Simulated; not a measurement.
# PbI2: a two-dimensional strain map, part 2 of 2

This session takes PbI2 and sets out to map the energy over biaxial and axial strain.

DFT LDA, scalar-relativistic, plane waves, PAW. Earlier steps stand in the parts before.

## 15. Point p = -0.040, q = 0.000

Input file input.yaml:

```yaml
crystal:
  lattice:
    - [4.3728017816, 0.0, 0.0]
    - [-2.1864008908, 3.7869574285, 0.0]
    - [0.0, 0.0, 6.977]
  atoms:
    - { symbol: Pb, position: [0.0, 0.0, 0.0] }
    - { symbol: I, position: [0.3333333333, 0.6666666667, 0.265] }
    - { symbol: I, position: [0.6666666667, 0.3333333333, 0.735] }
basis:
  ecutwfc: 420
kpoints:
  mp_grid: { grid: [9, 9, 4] }
hamiltonian:
  xc: lda
scf:
  occupations: { method: gaussian, width: 0.05 }
output:
  forces: true
  stress: true
  eigenvalues: true
```

Command:

```
> dft run input.yaml --threads 1 --pin off --max-ram 1228MiB --backend cpu --events-out ev --progress --plain --runs-dir out
```

The program printed (excerpt; [...] marks lines left out):

```text
[...]
SCF converged after 6 iterations
Free energy (F): -26315.796217 eV
[...]
E sigma→0 (E₀):  -26315.796217 eV
Fermi energy:    7.062032 eV
[...]
--- Forces (eV/Å), atoms counted from 1 ---
  atom   1  Pb    -0.00000000    -0.00000000     0.00000000
  atom   2  I      0.00000000     0.00000000     0.33662130
  atom   3  I     -0.00000000    -0.00000000    -0.33662130
[...]
--- Stress (GPa, compression-positive) ---
        1.640083       0.000000       0.000000
       -0.000000       1.640083       0.000000
        0.000000       0.000000       1.236753
  P = ⅓ Tr σ = 1.5056 GPa (15.056 kbar)
--- Band table (eV; the first three rows and the last of 43) ---
[...]
```

Wall time 3.5 s (1 thread of an x86-64 CPU, shared host); peak memory 0.44 GiB.

## 16. Point p = -0.040, q = 0.080

input.yaml: that of step 15 with these lines changed.

```diff
@@ -4,3 +4,3 @@
     - [-2.1864008908, 3.7869574285, 0.0]
-    - [0.0, 0.0, 6.977]
+    - [0.0, 0.0, 7.53516]
   atoms:
```

Command:

```
> dft run input.yaml --threads 1 --pin off --max-ram 1228MiB --backend cpu --events-out ev --progress --plain --runs-dir out
```

The program printed (excerpt; [...] marks lines left out):

```text
[...]
SCF converged after 7 iterations
Free energy (F): -26315.766534 eV
[...]
E sigma→0 (E₀):  -26315.766534 eV
Fermi energy:    6.156268 eV
[...]
--- Forces (eV/Å), atoms counted from 1 ---
  atom   1  Pb     0.00000000     0.00000000     0.00000000
  atom   2  I     -0.00000000    -0.00000000    -0.23457304
  atom   3  I      0.00000000     0.00000000     0.23457304
[...]
--- Stress (GPa, compression-positive) ---
       -0.496033       0.000000       0.000000
        0.000000      -0.496033       0.000000
        0.000000       0.000000      -2.125045
  P = ⅓ Tr σ = -1.0390 GPa (-10.390 kbar)
--- Band table (eV; the first three rows and the last of 43) ---
[...]
```

It took 4.2 s on 1 thread of an x86-64 CPU, shared host; peak memory 0.45 GiB.

## 17. At p = 0.000, q = -0.040

input.yaml: that of step 16 with these lines changed.

```diff
@@ -2,5 +2,5 @@
   lattice:
-    - [4.3728017816, 0.0, 0.0]
-    - [-2.1864008908, 3.7869574285, 0.0]
-    - [0.0, 0.0, 7.53516]
+    - [4.5550018558, 0.0, 0.0]
+    - [-2.2775009279, 3.9447473214, 0.0]
+    - [0.0, 0.0, 6.69792]
   atoms:
```

Command:

```
> dft run input.yaml --threads 1 --pin off --max-ram 1228MiB --backend cpu --events-out ev --progress --plain --runs-dir out
```

The program printed (excerpt; [...] marks lines left out):

```text
[...]
SCF converged after 7 iterations
Free energy (F): -26315.816387 eV
[...]
E sigma→0 (E₀):  -26315.816387 eV
Fermi energy:    6.338805 eV
[...]
--- Forces (eV/Å), atoms counted from 1 ---
  atom   1  Pb     0.00000000     0.00000000     0.00000000
  atom   2  I     -0.00000000     0.00000000     0.16833134
  atom   3  I      0.00000000    -0.00000000    -0.16833134
[...]
--- Stress (GPa, compression-positive) ---
       -0.083986       0.000000       0.000000
        0.000000      -0.083986       0.000000
        0.000000       0.000000       0.457729
  P = ⅓ Tr σ = 0.0966 GPa (0.966 kbar)
--- Band table (eV; the first three rows and the last of 43) ---
[...]
```

Run time: 3.8 s. Hardware: 1 thread of an x86-64 CPU, shared host; peak memory 0.44 GiB.

## 18. At p = 0.000, q = 0.040

input.yaml: that of step 17 with these lines changed.

```diff
@@ -4,3 +4,3 @@
     - [-2.2775009279, 3.9447473214, 0.0]
-    - [0.0, 0.0, 6.69792]
+    - [0.0, 0.0, 7.25608]
   atoms:
```

Command:

```
> dft run input.yaml --threads 1 --pin off --max-ram 1228MiB --backend cpu --events-out ev --progress --plain --runs-dir out
```

The program printed (excerpt; [...] marks lines left out):

```text
[...]
SCF converged after 7 iterations
Free energy (F): -26315.755450 eV
[...]
E sigma→0 (E₀):  -26315.755450 eV
Fermi energy:    5.434595 eV
[...]
--- Forces (eV/Å), atoms counted from 1 ---
  atom   1  Pb    -0.00000000     0.00000000     0.00000000
  atom   2  I     -0.00000000     0.00000000    -0.30414161
  atom   3  I      0.00000000    -0.00000000     0.30414161
[...]
--- Stress (GPa, compression-positive) ---
       -1.840427       0.000000       0.000000
        0.000000      -1.840427       0.000000
        0.000000       0.000000      -2.287728
  P = ⅓ Tr σ = -1.9895 GPa (-19.895 kbar)
--- Band table (eV; the first three rows and the last of 43) ---
[...]
```

Run time: 4.3 s. Hardware: 1 thread of an x86-64 CPU, shared host; peak memory 0.46 GiB.

## 19. All points together

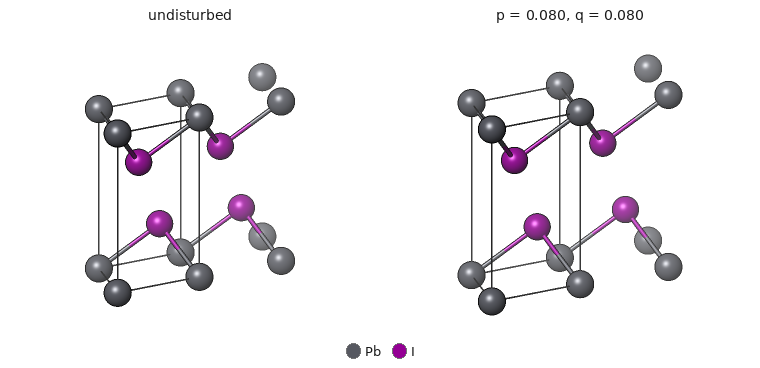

The undisturbed cell and the costliest point of the scan, at one scale, with neighbouring cells.

Energy above the undisturbed cell in meV/atom; points alike by symmetry are filled in, and a dash was not computed:

```
 p \ q  -0.080  -0.040  0.000  0.040  0.080
-0.080   207.4   126.5   72.3   41.4   31.2
-0.040    67.5       –    3.7      –   13.6
 0.000    10.3    -3.0    0.0   17.3   47.2
 0.040       –       –      –      –      –
 0.080    65.3       –  122.9      –  214.8
```

Pressure in GPa:

```csv
p \ q,-0.080,-0.040,0.000,0.040,0.080
-0.080,10.8,7.8,5.3,3.3,1.6
-0.040,5.3,–,1.5,–,-1.0
0.000,1.5,0.1,-1.1,-2.0,-2.7
0.040,–,–,–,–,–
0.080,-2.7,–,-3.8,–,-4.4
```

Gap on the mesh in eV:

```
 p \ q  -0.080  -0.040  0.000  0.040  0.080
-0.080    1.64    1.79   1.95   2.12   2.26
-0.040    1.70       –   2.01      –   2.25
 0.000    1.68    1.91   2.04   2.12   2.22
 0.040       –       –      –      –      –
 0.080    1.68       –   1.94      –   2.10
```

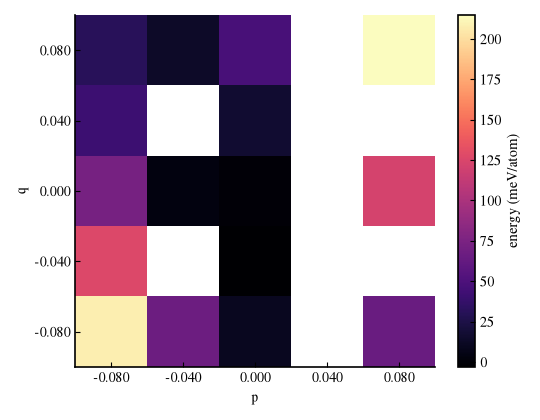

The energy map; blank cells were not computed.

## 20. Outcome

This closing draws on all 2 parts.

| quantity | value |
| --- | --- |
| highest point | 214.8 meV/atom at (p, q) = (0.080, 0.080) |
| lowest point away from the origin | -3.0 meV/atom at (0.000, -0.040) |

In words: Of the points run, the lowest is (0.000, -0.040), 3.0 meV/atom below the undisturbed cell, which was taken as given and not relaxed at this level. At |p| = |q| = 0.080, points where p and q have the same sign cost 211.1 meV/atom on average, those of opposite sign 48.3: stretching in the plane is cheaper with a contraction along z. The gap on the mesh runs from 1.64 to 2.26 eV over the map. These runs have no spin-orbit coupling; with I, Pb it would split and shift bands.
